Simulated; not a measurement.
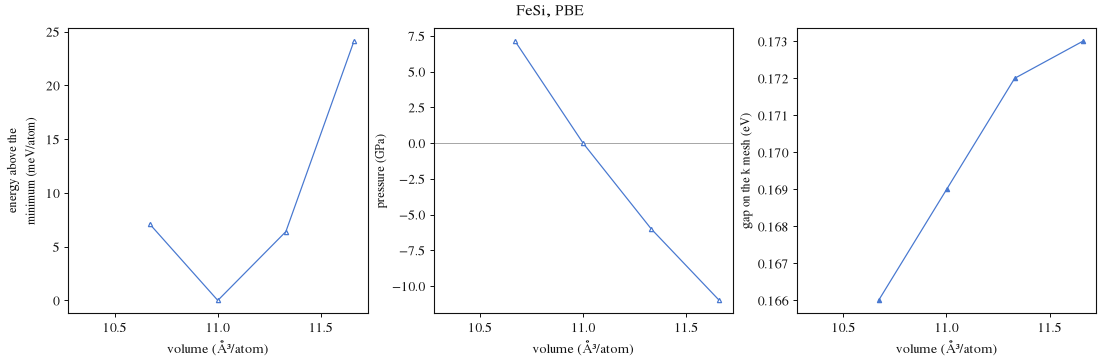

The figure shows the energy above the minimum, pressure and gap on the k mesh against volume for FeSi, space group P2_13 (No. 198).

Cell as given: a = 4.448 Å, b = 4.448 Å, c = 4.448 Å, α = 90.00°, β = 90.00°, γ = 90.00°; 8 atoms.

Calculation: third-order Birch-Murnaghan fit to density functional energies at scaled volumes of the given relaxed cell, shape and atoms relaxed at each volume (as far as symmetry leaves them free); energies count from the fitted minimum; plane waves with PAW datasets, Γ-centred k mesh. Level: PBE, no spin polarisation.

wave cutoff 420 eV; k mesh 8×8×8; occupations Gaussian; smearing width 0.01 eV.

The point at volume 10.341 Å³/atom is left out of the plot. What does the calculation give there?

```csv
volume (Å³/atom),energy above the minimum (meV/atom),pressure (GPa),gap on the k mesh (eV)
10.341,30.3,15.61,0.163
```

Keep in mind: a crossing between the sampled k points may be missed; run without spin, though Fe often carries a moment.

Wall-clock times with 8 atoms in the input, where recorded: PBE relaxation (4 runs), 35 to 38 s each; PBE cell relaxation, 53 s. They ran on 2 threads of Arm Neoverse V1. Each time covers all that its run computed. The hosts were shared, so the times are rough. The program was a development build.
